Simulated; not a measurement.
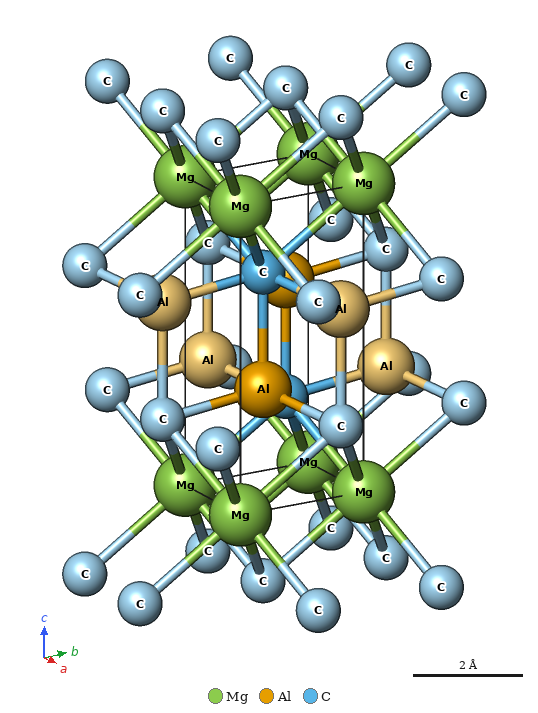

An orthographic ball-and-stick view of the structure, slightly off an axis. The conventional unit cell is outlined; an atom on or near a face, edge or corner is repeated at each equivalent position. Bonds that leave the box are completed with the atoms at their other ends, in fainter colours.

MgAl2C2, CaAl₂Si₂ type, space group P-3m1 (No. 164), a = 3.373 Å, b = 3.373 Å, c = 5.784 Å, α = 90.00°, β = 90.00°, γ = 120.00°. The model was built from a structure listed in the Materials Project. Earlier steps of the study, as a rule a relaxation of our own, may have changed the cell and positions, so they can lie some per cent off the listed ones. It was the input of a calculation with the program.

This one geometry was computed with an electronic-structure code (DFT, plane waves, PAW) at six levels of theory: LC-wPBE, PBE0, dielectric-dependent PBE0 (fraction 1/eps_inf of PBE), r2SCAN, LDA and PBE. It was relaxed beforehand with r2SCAN.

### Which level gives the highest pressure at this volume, and what does that say about its equilibrium volume?

Highest: PBE (2.7 GPa), which points to the largest equilibrium volume. Lowest, with the smallest volume: LC-wPBE (-4.1 GPa) and LDA (-4.0 GPa). Levels within 0.5 GPa of each other can't be told apart.

### How does the band gap change with the level of theory?

LDA: a gap of 1.72 eV, indirect; PBE: a gap of 1.78 eV, indirect; r2SCAN: a gap of 2.12 eV, indirect; dielectric-dependent PBE0 (fraction 1/eps_inf of PBE): a gap of 2.44 eV, indirect; PBE0: a gap of 3.17 eV, indirect; LC-wPBE: a gap of 7.25 eV, indirect.

### Collect the results in a table.

| level | cutoff (eV) | k-mesh of the run's cell | gap (eV) | pressure (GPa) |
| --- | --- | --- | --- | --- |
| LC-wPBE | 420 | 6×6×4 | 7.25 | -4.1 |
| PBE0 | 420 | 6×6×4 | 3.17 | -0.8 |
| dielectric-dependent PBE0 (fraction 1/eps_inf of PBE) | 420 | 6×6×4 | 2.44 | 0.9 |
| r2SCAN | 500 | 12×12×4 | 2.12 | 0.0 |
| LDA | 420 | 12×12×4 | 1.72 | -4.0 |
| PBE | 420 | 12×12×4 | 1.78 | 2.7 |

Gaps are taken on the k-mesh or band path of each run.

Timing: 6 timed runs behind this (inputs of 5 atoms) needed 0.87 to 38 s of wall time each (median 7.4 s), on 4 threads of Intel Xeon Platinum 8488C (Sapphire Rapids). For example: LDA single point, 0.87 s; PBE band structure, 1 s; r2SCAN single point, 1.9 s; LC-wPBE single point, 13 s; PBE0 single point, 22 s. Launch command: `dft run input.yaml --threads 4 --pin off --max-ram 5529MiB --backend cpu --events-out ev --progress --plain --runs-dir out`. The times give a sense of scale, and aren't a controlled comparison. The hosts were shared, and the program was a development build.
